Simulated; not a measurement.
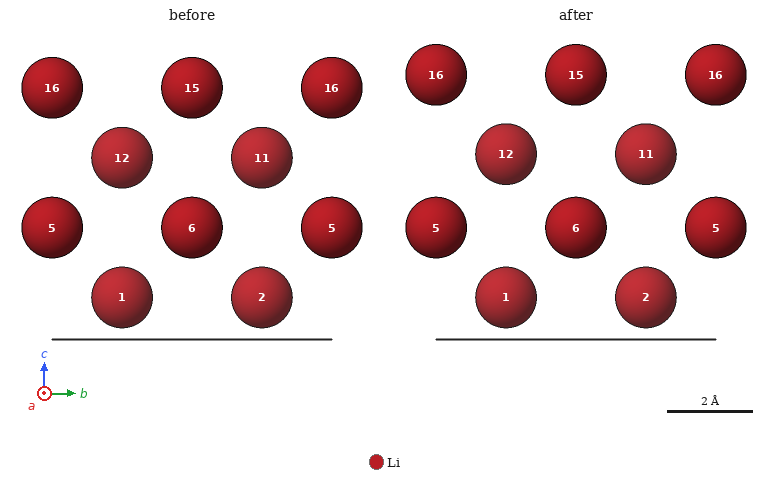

The structure of a slab of composition Li (cut from the Im-3m phase) before (left) and after (right) a constrained relaxation, at one scale.

The picture is a spheres-only view of the cell of the calculation, outlined in the plane, without the vacuum (origin shifted), seen along the a axis.

Case: clean slab, lower planes held. The slab is the (1 0 0) face of Li. 8 atoms are held fixed.

Method: DFT PBE+D3(BJ), scalar-relativistic, plane waves, PAW.

Input
```yaml
crystal:
  lattice:
    - [6.6501031496, 0.0, 0.0]
    - [0.0, 6.6501031496, 0.0]
    - [0.0, 0.0, 20.9875773622]
  atoms:
    - { symbol: Li, position: [0.25, 0.75, 0.3811778683] }
    - { symbol: Li, position: [0.25, 0.25, 0.3811778683] }
    - { symbol: Li, position: [0.75, 0.75, 0.3811778683] }
    - { symbol: Li, position: [0.75, 0.25, 0.3811778683] }
    - { symbol: Li, position: [0.5, 0.5, 0.4603926228] }
    - { symbol: Li, position: [0.5, 0.0, 0.4603926228] }
    - { symbol: Li, position: [0.0, 0.5, 0.4603926228] }
    - { symbol: Li, position: [0.0, 0.0, 0.4603926228] }
    - { symbol: Li, position: [0.75, 0.25, 0.5396073772] }
    - { symbol: Li, position: [0.75, 0.75, 0.5396073772] }
    - { symbol: Li, position: [0.25, 0.25, 0.5396073772] }
    - { symbol: Li, position: [0.25, 0.75, 0.5396073772] }
    - { symbol: Li, position: [0.0, 0.0, 0.6188221317] }
    - { symbol: Li, position: [0.0, 0.5, 0.6188221317] }
    - { symbol: Li, position: [0.5, 0.0, 0.6188221317] }
    - { symbol: Li, position: [0.5, 0.5, 0.6188221317] }
basis:
  ecutwfc: 420
kpoints:
  mp_grid: { grid: [3, 3, 1] }
hamiltonian:
  xc: pbe
  dispersion: d3bj
scf:
  occupations: { method: gaussian, width: 0.1 }
output:
  forces: true
  eigenvalues: true
  write_density: true
  write_potential: true
  elf: true
  volumetric_format: npy
relax:
  adjacent_minimum: "off"
  f_tol: 0.03
  max_steps: 70
  constraints: [{ sites: [0, 1, 2, 3, 4, 5, 6, 7] }]
efield:
  axis: 3
  dipole_correction: true
  ramp_width: 0.04
```

Command:
```bash
dft run input.yaml --threads 2 --pin off --max-ram 5120MiB --backend cpu --events-out ev --progress --plain --runs-dir out
```

### What changed between the two?

After 2 geometry steps the energy has fallen by 90.0 meV per cell of the calculation. Largest force component left free by the constraints: 0.17 eV/Å at the start, 0.024 eV/Å at the end. The largest moves, 0.31 Å, are those of Li13, Li14, Li15 and Li16. Li13 goes along the normal (+c). The cell stays as it was. Among the contacts that change: Li10–Li13 2.880 → 3.015 Å, Li5–Li10 2.880 → 2.929 Å. Bond angles that change, for instance: Li9–Li16–Li12 109.5° → 102.5°, Li9–Li16–Li10 70.5° → 66.9°.

Time and hardware: a run of the PBE+D3(BJ) relaxation behind this (16 atoms in its input) took 10 s on 2 threads of Intel Xeon Platinum 8559C (Emerald Rapids), with a peak memory of 0.86 GiB. The host was shared, and the program was a development build.
